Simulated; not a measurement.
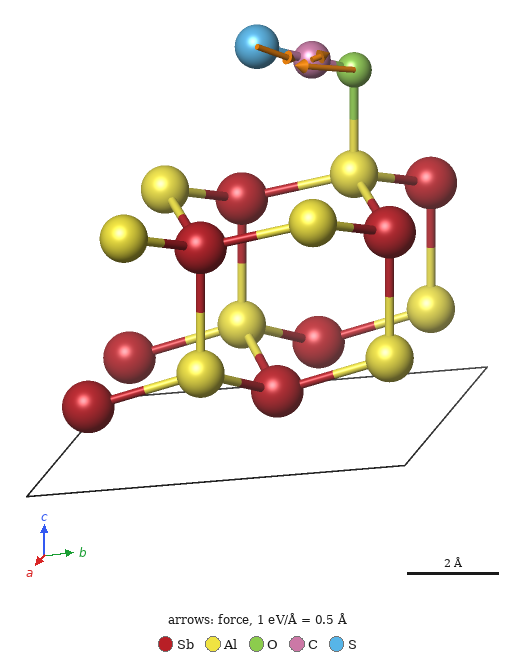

Starting geometry of a slab of composition Al8Sb8CSO (cut from the F-43m phase) with the computed forces as orange arrows. Style: ball-and-stick. Shown: the cell of the calculation, outlined in the plane, without the vacuum (origin shifted), slightly off an axis.

Case: 1 COS a cell, tilted, over a top Al site. The slab is the (1 1 1) face of AlSb with COS on it. 8 atoms are held fixed.

Computed with an electronic-structure code, DFT PBE, scalar-relativistic, plane waves, PAW.

Input file:
```yaml
crystal:
  lattice:
    - [8.8027545633, 0.0, 0.0]
    - [-4.4013772816, 7.6234090751, 0.0]
    - [0.0, 0.0, 23.4431368773]
  atoms:
    - { symbol: Sb, position: [0.1666666667, 0.8333333333, 0.3412512601] }
    - { symbol: Sb, position: [0.1666666667, 0.3333333333, 0.3412512601] }
    - { symbol: Sb, position: [0.6666666667, 0.8333333333, 0.3412512601] }
    - { symbol: Sb, position: [0.6666666667, 0.3333333333, 0.3412512601] }
    - { symbol: Al, position: [0.3333333333, 0.1666666667, 0.3795749443] }
    - { symbol: Al, position: [0.3333333333, 0.6666666667, 0.3795749443] }
    - { symbol: Al, position: [0.8333333333, 0.1666666667, 0.3795749443] }
    - { symbol: Al, position: [0.8333333333, 0.6666666667, 0.3795749443] }
    - { symbol: Sb, position: [0.3333333333, 0.6666666667, 0.5024571923] }
    - { symbol: Sb, position: [0.3333333333, 0.1666666667, 0.5024571923] }
    - { symbol: Sb, position: [0.8333333333, 0.6666666667, 0.5024571923] }
    - { symbol: Sb, position: [0.8333333333, 0.1666666667, 0.5024571923] }
    - { symbol: Al, position: [0.5, 0.0, 0.5324354538] }
    - { symbol: Al, position: [0.5, 0.5, 0.5324354538] }
    - { symbol: Al, position: [0.0, 0.0, 0.5324354538] }
    - { symbol: Al, position: [0.0, 0.5, 0.5324354538] }
    - { symbol: O, position: [0.5, 0.0, 0.6339577037] }
    - { symbol: C, position: [0.5493403007, -0.1007696905, 0.6515790656] }
    - { symbol: S, position: [0.6135732146, -0.2319922754, 0.6745239472] }
basis:
  ecutwfc: 420
kpoints:
  mp_grid: { grid: [2, 2, 1] }
hamiltonian:
  xc: pbe
scf:
  occupations: { method: gaussian, width: 0.05 }
output:
  forces: true
  eigenvalues: true
  write_density: true
  write_potential: true
  elf: true
  volumetric_format: npy
relax:
  adjacent_minimum: "off"
  f_tol: 0.04
  max_steps: 100
  constraints: [{ sites: [0, 1, 2, 3, 4, 5, 6, 7] }]
efield:
  axis: 3
  dipole_correction: true
  ramp_width: 0.04
```

Run as
```bash
dft run input.yaml --threads 4 --pin off --max-ram 10240MiB --backend cpu --events-out ev --progress --plain --runs-dir out
```

Question: Is this structure relaxed? If not, where do the atoms go?

Answer: It isn't relaxed: the largest force vector, on O17, is 3.37 eV/Å. The final displacements have little in common with the starting forces (cosine between the two patterns 0.14). After 11 geometry steps the energy has fallen by 0.695 eV per cell of the calculation. The largest force component goes from 2.5 to 0.036 eV/Å. The largest move is that of S19, 1.41 Å at 56° to the normal (−c side). Largest moves by element: S 1.41 Å, O 0.78 Å, C 0.69 Å, Al 0.33 Å, Sb 0.22 Å. The lattice vectors keep their values. Some distances before and after: Al14–S19 3.912 → 2.443 Å, Al13–O17 2.380 → 1.901 Å, Al6–Sb9 2.881 → 2.705 Å, Sb10–Al14 2.637 → 2.728 Å. New bonds form: Al14–S19 (3.91 → 2.44 Å). Among the angles between lasting bonds that change: O17–C18–S19 180.0° → 138.4°, Al13–Sb9–Al14 113.2° → 100.9°, Sb10–Al14–Sb11 113.2° → 101.7°.

The PBE relaxation behind this (19 atoms in its input) needed 2.7 min on 4 threads of Arm Neoverse V2, with a peak memory of 3.3 GiB. The host was shared, and the program was a development build.
